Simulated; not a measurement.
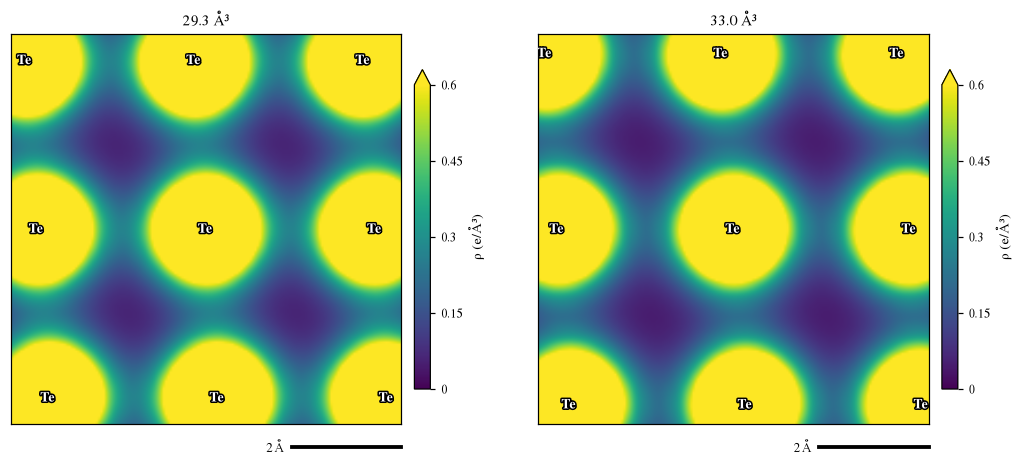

Te. The valence electron density of cells scaled evenly to different volumes (given per atom above each panel), on the (010) plane of each (indices in the axes of the cell below), at one length scale and on one colour scale.

A structure from a database of computed crystals, not necessarily the ambient phase.

These are results of Kohn-Sham DFT of a periodic cell, LDA, built-in PAW, not measurements.

The density is the valence pseudo-density of a PAW calculation; it isn't the true density close to the nuclei.

The largest cell:

```xyz
1
Lattice="2.3511 1.3574 1.7241 -2.3511 1.3574 1.7241 0.0000 -2.7149 1.7241" Properties=species:S:1:pos:R:3 pbc="T T T"
Te    0.0000    0.0000    2.5862
```

| volume (Å³/atom) | Te–Te contact in the plane (Å) | ρ at its midpoint (e/Å³) | pressure (GPa) | 
| --- | --- | --- | --- |
| 29.28 | 3.090 | 0.268 | 2.8 | 
| 32.39 | 3.196 | ? | ? | 
| 33.01 | 3.216 | 0.217 | −3.9 | 

### What values belong in the row with question marks?

Over the known rows ln ρ falls by 1.68 per Å of Te–Te distance (the line through the two), which gives 0.224 e/Å³ at 3.196 Å; the calculation gives 0.226 e/Å³. For the pressure, a straight line in volume between the neighbouring rows gives −2.8 GPa; the calculation gives −3.1, lower because pressure rises ever faster on compression.

Timing: 3 timed runs behind this (LDA single point) took 1.4 to 2 s of wall time each, on 2 threads of Arm Neoverse V1. Launch command: `dft run input.yaml --threads 2 --pin off --max-ram 5632MiB --backend cpu --events-out ev --progress --plain --runs-dir out`. The hosts were shared with other jobs. The program was a development build.
